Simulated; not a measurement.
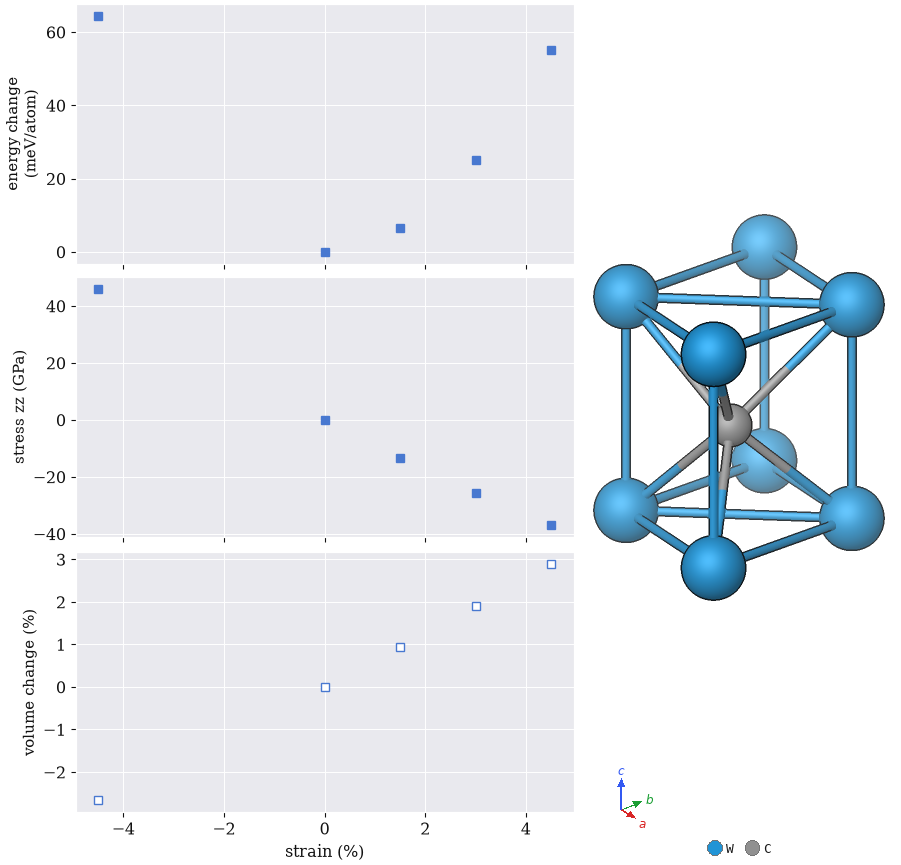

The picture above shows the energy change, stress zz and volume change against strain for WC, space group P-6m2 (No. 187). The cell is drawn beside the plot.

The given structure:
```xyz
2
Lattice="2.8985 0.0000 0.0000 -1.4492 2.5102 0.0000 0.0000 0.0000 2.8278" Properties=species:S:1:pos:R:3 pbc="T T T"
W     0.0000    0.0000    0.0000
C     1.4492    0.8367    1.4139
```

How it was computed, with an electronic-structure code: energy, stress and cell of a relaxed crystal along a series of strains, atoms and what the cell freedom names relaxed within the symmetry; stress is positive in compression; plane waves with PAW datasets, Γ-centred k mesh; energies extrapolated to zero smearing. Level: PBEsol, no spin polarisation.

wave cutoff 420 eV; k mesh 24×24×18; occupations Gaussian; smearing width 0.1 eV; strain kind uniaxial along c; cell freedom lengths a and b free, angles held.

The points at strain −3.0 % and −1.5 % are left out of the plot. What values does the calculation give there?

| strain (%) | energy change (meV/atom) | stress zz (GPa) | volume change (%) |
| --- | --- | --- | --- |
| −3.0 | 27.54 | 29.50 | −1.80 |
| −1.5 | 6.50 | 13.95 | −0.89 |

Caveats: given cell holds a small stress on this mesh.

Wall-clock times with 2 atoms in the input: PBEsol single point, 14 s; PBEsol cell relaxation (6 runs), 3.2 to 5.9 min each. They ran on one thread of Arm Neoverse V1. Launch command: `dft run input.yaml --threads 1 --pin off --max-ram 2560MiB --backend cpu --events-out ev --progress --plain --runs-dir out`. This isn't a like-for-like benchmark. The hosts were shared, and the program was a development build.
